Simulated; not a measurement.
Gd

Input

```
crystal:
  lattice:
    - [3.636, 0.0, 0.0]
    - [-1.818, 3.1488683682, 0.0]
    - [0.0, 0.0, 5.7826]
  atoms:
    - { symbol: Gd, position: [0.6666666667, 0.3333333333, 0.75], spin: 7.0 }
    - { symbol: Gd, position: [0.3333333333, 0.6666666667, 0.25], spin: 7.0 }
hamiltonian:
  xc: pbe
  pseudopotentials: { kind: paw }
magnetization:
  spin_polarized: true
kpoints:
  mp_grid: { grid: [8, 8, 5] }
scf:
  occupations: { method: fermi_dirac, width: 0.05 }
output:
  forces: true
  stress: true
  eigenvalues: true
  write_density: true
  write_potential: true
  elf: true
  volumetric_format: npy
```

Command:

```sh
dft run input.yaml --threads 2 --pin off --max-ram 5632MiB --backend cpu --events-out ev --progress --plain --runs-dir out
```

Below, planes, directions and counts refer to the conventional cell (a = 3.64 Å, b = 3.64 Å, c = 5.78 Å, α = 90.00°, β = 90.00°, γ = 120.00°).

Space group P6₃/mmc; spin-polarised.

These are results of Kohn-Sham DFT of a periodic cell, PBE, built-in PAW, not measurements.

> Predict the valence pseudo-density, electron localisation function and spin density between the atoms.

Gd–Gd (3.64 Å): ρ is about 0.1 e/Å³ halfway; the ELF is about 0.20 at the midpoint (no localised pair shows between them).
The largest spin moments sit on Gd: +7.3 μB (×2) in one cell of 2 atoms: parallel moments (a ferromagnetic arrangement) in this solution. The cell of the calculation (2 atoms) carries 15.2 μB of net spin moment.

> Does the calculation give a band gap?

It is gapless in this calculation (a metal or semimetal).

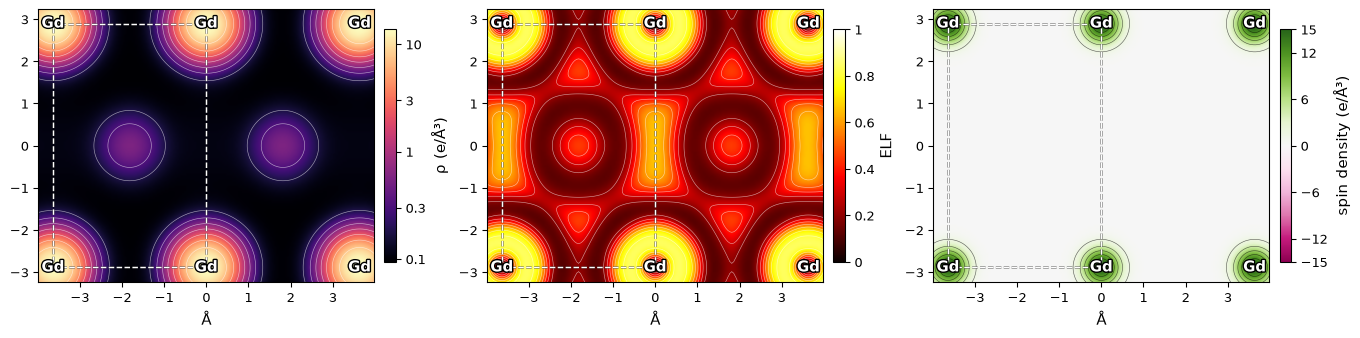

Computed valence pseudo-density, electron localisation function and spin density on the (010) plane of the conventional cell, in this order. 

The density is the valence pseudo-density of a PAW calculation; it isn't the true density close to the nuclei.

Cost: the PBE single point behind this (2 atoms in its input) needed 4 s (wall time) on 2 threads of Intel Xeon Platinum 8488C (Sapphire Rapids), with a peak memory of 0.48 GiB. The host was shared, and the program was a development build.
